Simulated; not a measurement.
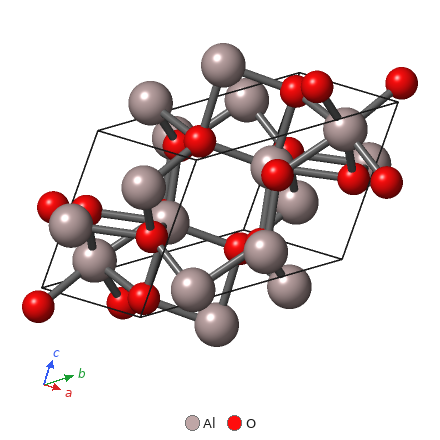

The system is Al2O3 (R-3c, No. 167; 10 atoms in the cell); the picture shows the reference structure. 
- The energy is mapped over a free internal coordinate and the cell.
- First axis: shift of Al1 along [0 0 1] of the conventional cell, Cartesian (0 0 1), its symmetry partners moved as symmetry demands (measured in the relaxed cell). Second axis: c/a of the conventional cell at fixed volume.
- Nothing is relaxed (all other coordinates fixed).
- The scan uses a 7 × 7 grid.
- Points are written as (first, second).
- Energies: meV/atom, counted from the lowest grid point.
- The calculation used DFT PBEsol, scalar-relativistic, plane waves, PAW. Settings: cutoff 520 eV, k-mesh 6×6×6, gaussian smearing 0.05 eV, no spin polarisation.

Its coordinates:

```yaml
crystal:
  lattice:
    - [2.38665, 1.37793, 4.33772]
    - [-2.38665, 1.37793, 4.33772]
    - [0.00000, -2.75587, 4.33772]
  atoms:
    - { symbol: Al, position: [0.85204, 0.85204, 0.85204] }
    - { symbol: Al, position: [0.64796, 0.64796, 0.64796] }
    - { symbol: Al, position: [0.14796, 0.14796, 0.14796] }
    - { symbol: Al, position: [0.35204, 0.35204, 0.35204] }
    - { symbol: O, position: [0.05586, 0.44414, 0.75000] }
    - { symbol: O, position: [0.75000, 0.05586, 0.44414] }
    - { symbol: O, position: [0.44414, 0.75000, 0.05586] }
    - { symbol: O, position: [0.94414, 0.55586, 0.25000] }
    - { symbol: O, position: [0.25000, 0.94414, 0.55586] }
    - { symbol: O, position: [0.55586, 0.25000, 0.94414] }
```

Range: shift of Al1 along [0 0 1] of the conventional cell, Cartesian (0 0 1), its symmetry partners moved as symmetry demands (measured in the relaxed cell) from −0.15 to 0.15 Å; c/a of the conventional cell at fixed volume from 2.181 to 3.272.

What will the energy surface look like?

The lowest grid point is at (0.00 Å, 2.726). It is the only kind of minimum in the scanned range. The highest grid point, (−0.15 Å, 2.181), lies 603 meV/atom above the lowest. Round the minimum the valley is somewhat tilted: raising the first coordinate shifts the best value of the second coordinate downwards (coupling k₁₂/√(k₁₁k₂₂) about 0.3). The gap on the k-mesh is 6.0 eV at the lowest point and runs from 3.2 to 6.3 eV over the map.

```tsv
second ↓, first →	−0.15	−0.10	−0.05	0.00	0.05	0.10	0.15
3.272	280	255	245	250	270	303	349
3.090	156	125	112	116	135	168	213
2.908	90	50	31	30	46	75	117
2.726	91	38	9	0	8	31	67
2.545	168	98	54	33	31	45	73
2.363	333	240	178	141	124	126	143
2.181	603	480	393	334	299	285	289
```

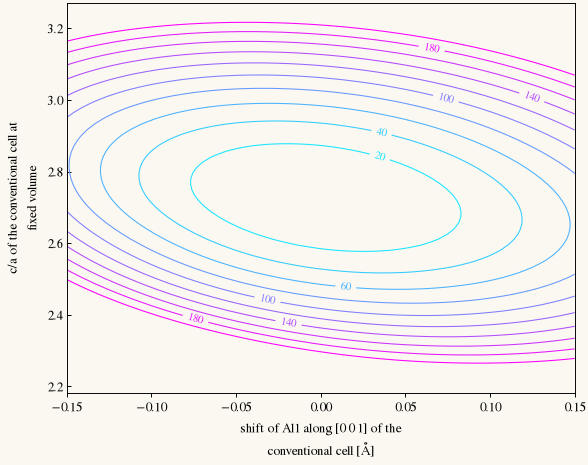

The picture shows contour lines labelled in meV/atom (none above 200). Between grid points the surface is interpolated.

Each point was launched as `dft run input.yaml --threads 2 --pin off --max-ram 4096MiB --backend cpu --events-out ev --progress --plain --runs-dir out`. Time for the 49 points that were run: 6.4 min on 2 threads of Arm Neoverse N1 (shared host).

PAW datasets: the set soft_1.
